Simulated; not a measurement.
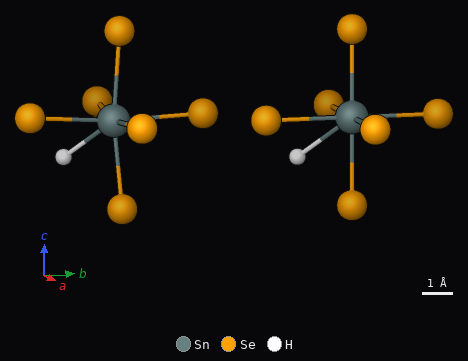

Two geometries of solid Sn₈HSe₈ (set up in F-43m), drawn at one scale. One is the start of a relaxation, the other its converged end. The picture is a ball-and-stick view of the atoms within 4.2 Å of the atom that moves most (axes of the conventional cell (4 times the calculation's cell) (origin shifted)), seen slightly off an axis. Lengths and directions refer to the drawn axes.

Computed with DFT PBE+D3(BJ), scalar-relativistic, plane waves, PAW. Set-up: plane-wave cutoff 420 eV; k-point mesh 4 × 4 × 4; occupations gaussian; smearing width 0.1 eV; no spin polarisation; cell and atoms relaxed; force threshold 0.025 eV/Å; at most 70 steps.

> Which one is relaxed?

The left one is the relaxed one. Case: 1 H put on empty site 1 of 8 host cells, relaxed. The largest moves relative to the cell, 0.21 Å, are those of Sn atoms. By element the largest moves are Sn 0.21 Å, Se 0.20 Å. H stays in place. Cell: a = b = c 11.947 → 11.918 Å (−0.2 %). Volume −0.7 %. Near-neighbour distances that change, for instance: H–Sn 2.587 → 2.375 Å, Se–Sn 2.987 → 3.068 Å, Se–Sn 2.987 → 2.993 Å. Among the angles between lasting bonds that change: Se–Sn–Se 180.0° → 169.5°, Se–Sn–Se 90.0° → 98.5°, Se–Sn–Se 90.0° → 84.0°. The space group stays F-43m (No. 216). Over 4 accepted moves (6 points after the start) the energy falls by 0.256 eV per cell of the calculation. Largest force component: 0.18 eV/Å at the start, 0.024 eV/Å at the end. The pressure goes from −0.02 to 0.04 GPa. The line search rejected the trial step at point 2 of the run, counted from 0. At 1 point the geometry stayed and the basis and grid were re-selected for the new cell (energy shift of 0.6 meV per cell of the calculation at most each time). The run took 5.1 min on 2 threads of Intel(R) Xeon(R) Processor @ 2.50GHz (Skylake/Cascade Lake), with other jobs on the host, peak memory 1.2 GiB.
